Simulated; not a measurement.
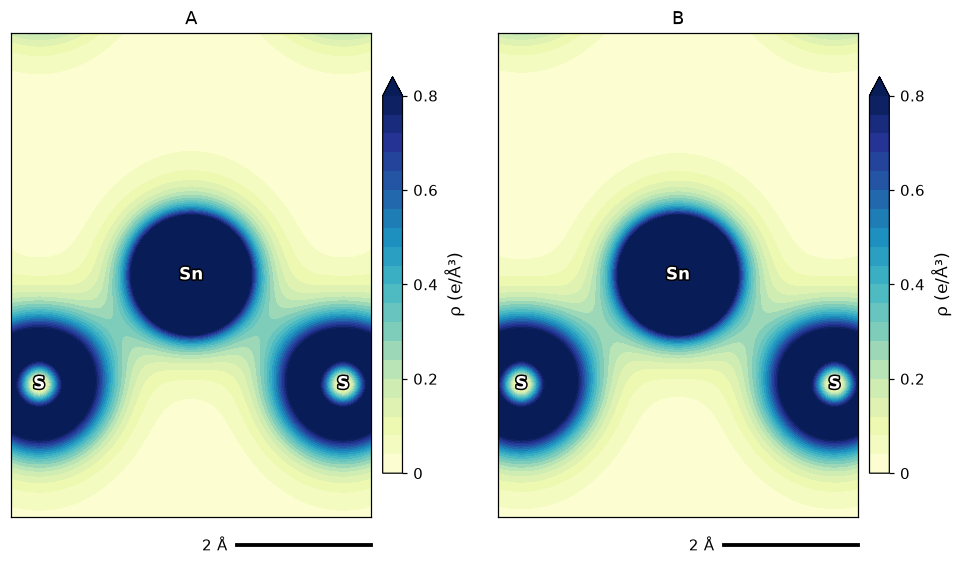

SnS. The valence pseudo-density of two cells that differ in size and shape, on the (11̄0) plane of each (indices in the axes of the calculation cell), at one length scale and on one colour scale: B has 35.5 Å³ an atom and A 33.4.

Theory: DFT PBE+D3(BJ), scalar-relativistic, plane waves, PAW.

In a PAW calculation such maps are meaningful between the atoms, not at the nuclei.

What does the compression do to the bonding and the properties?

From the larger cell to the smaller, Sn–S goes from 2.85 to 2.79 Å, and the density at its midpoint from 0.27 to 0.29 e/Å³; the pressure goes from −1.4 to 1.3 GPa.

Of two timed runs behind this (PBE+D3(BJ) single point), the shorter took 13 s of wall time and the longer 14 s, on one thread of Intel Xeon Platinum 8175M (Skylake/Cascade Lake). Shared hosts; development build.
